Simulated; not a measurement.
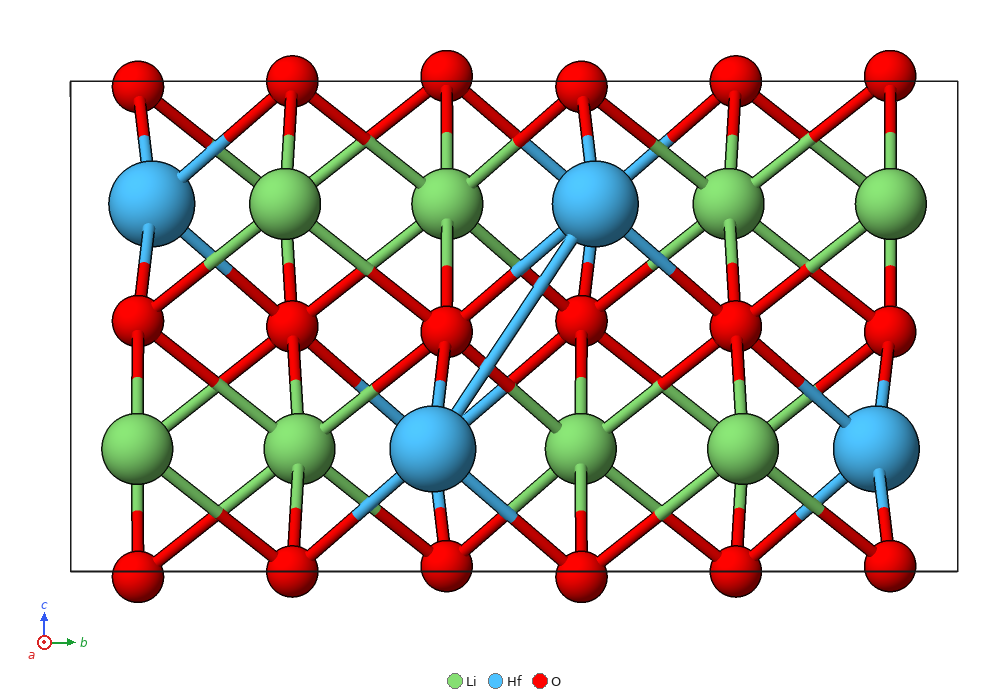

This ball-and-stick model is shown along the a axis. The outline marks the conventional unit cell.

Size of the cell: a = 5.313 Å, b = 8.956 Å, c = 5.327 Å, α = 90.00°, β = 111.75°, γ = 90.00°.

The composition is Li2HfO3.

> Lattice type?

Base-centred monoclinic.

> What lies around Li?

Each Li has six O in a distorted octahedral arrangement at about 2.0 to 2.3 Å.

> Give the coordination environment of O.

Four Li and two Hf in a distorted octahedral arrangement (about 2.0 to 2.3 Å to Li, 2.1 Å to Hf).

> What kind of network do the bonds form?

The bonds build a three-dimensional framework.

Provenance: a structure listed in the Materials Project. This is the structure after a relaxation with DFT, r2SCAN+rVV10, plane waves, PAW.

Timing: the r2SCAN+rVV10 relaxation behind this (12 atoms in its input) needed 2.4 min of wall time on 4 threads of Arm Neoverse V1, with a peak memory of 1.1 GiB. The host was shared with other jobs. The program was a development build.
